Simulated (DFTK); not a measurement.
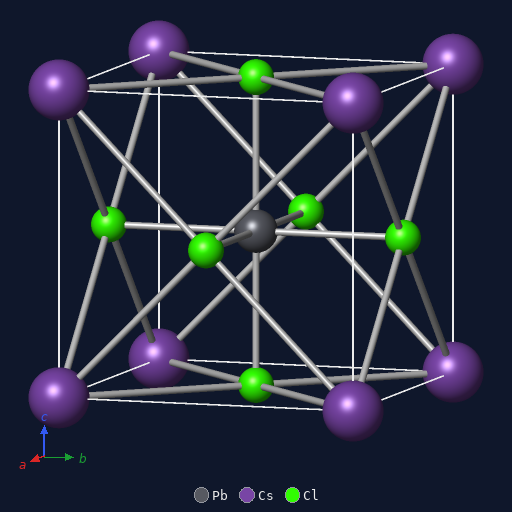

System: CsPbCl₃, space group Pm-3m (No. 221). The picture shows the conventional cell.

Starting cell:
```
Pb Cs Cl
1.0
     5.60500    0.00000    0.00000
     0.00000    5.60500    0.00000
     0.00000    0.00000    5.60500
Pb Cs Cl
1 1 3
Direct
  0.50000 0.50000 0.50000
  0.00000 0.00000 0.00000
  0.50000 0.00000 0.50000
  0.00000 0.50000 0.50000
  0.50000 0.50000 0.00000
```

Calculation (DFTK 0.8.2): plane-wave DFT, no spin polarisation; energies at scaled volumes of the given cell, shape and fractions fixed, counted from the fit's minimum, third-order Birch-Murnaghan fit. Level: LDA.

| setting | value |
| --- | --- |
| k mesh | 3×3×3 |
| occupations | Fermi–Dirac |
| smearing width | 0.05 eV |
| potentials | dojo.nc.sr.lda.v0_4_1.standard |
| wave cutoff | 761.9 eV |

Predict the energy and pressure against volume. The volume takes the values 33.10, 33.81, 34.51, 35.22, 35.92, 36.63, 37.33 Å³/atom.

A third-order Birch–Murnaghan fit gives V0 = 33.26 Å³/atom, B0 = 29.7 GPa and B′ = 4.7. The energy rises from 0.07 meV/atom at volume 33.10 Å³/atom to 37.07 meV/atom at 37.33 Å³/atom. The pressure falls from 0.12 GPa at volume 33.10 Å³/atom to −2.64 GPa at 37.33 Å³/atom, and changes sign near 33.24 Å³/atom.

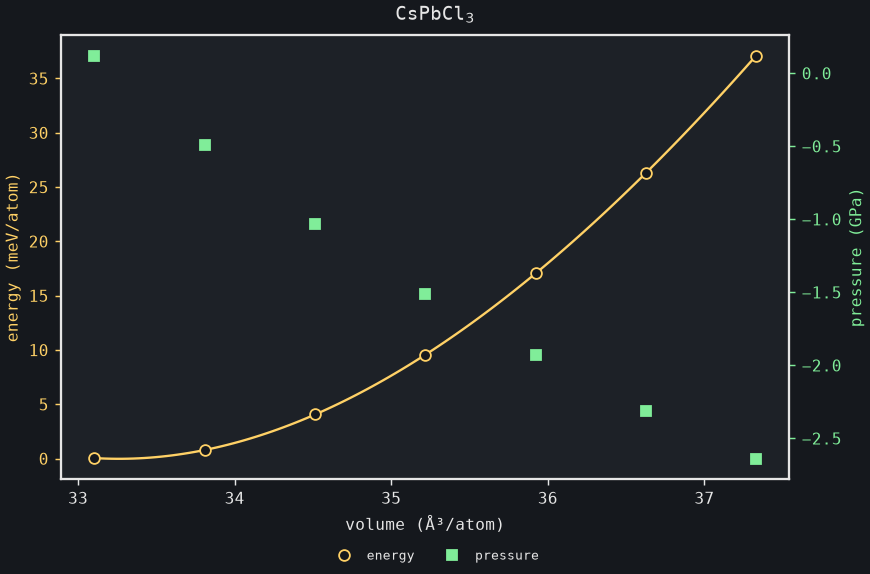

Keep in mind: spin-orbit coupling left out, heavy elements.

The LDA equation of state behind this (5 atoms in its input) took 8.1 min of wall time on one thread of Intel Xeon Platinum 8488C (Sapphire Rapids). The command was `julia --threads=1 run.jl`. The host was shared, so the time is rough.
